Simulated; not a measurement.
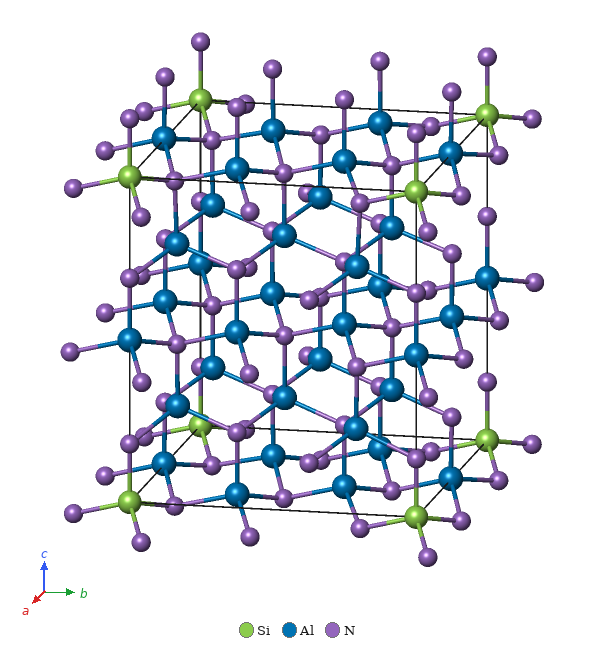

This ball-and-stick model is shown from a general direction. One cell (the run's own, in a reduced setting) is framed, with atoms on its boundary repeated. A few atoms beyond the faces are included.

Lattice parameters: a = 6.23 Å, b = 8.24 Å, c = 9.96 Å, α = 90.00°, β = 90.00°, γ = 100.89°.

The composition is Al₂₃SiN₂₄.

**What does the coordination shell of Al look like?**

Four N in a tetrahedral arrangement at about 1.9 to 2.0 Å.

**What is Si bonded to?**

Four N in a tetrahedral arrangement at about 1.8 Å.

**What is the topology of the bonding, in broad terms?**

The bonds build a three-dimensional framework.

Starting structure: a structure as deposited in the Crystallography Open Database, repeated into a supercell with a point defect put in. The atoms were relaxed in a fixed cell with DFT, PBE, plane-wave PAW, scalar-relativistic.

At this level of theory the cell isn't at rest (compressed, at 4 GPa), so its distances can differ from those at equilibrium, the more so the softer the solid.

Time and hardware: the run behind this (48 atoms in its input) took 10 min on one thread of Arm Neoverse V1, with a peak memory of 1.4 GiB. Command: `dft run input.yaml --threads 1 --pin off --max-ram 3072MiB --backend cpu --events-out ev --progress --plain --runs-dir out`. The host was shared, so the time is rough. The program was a development build.
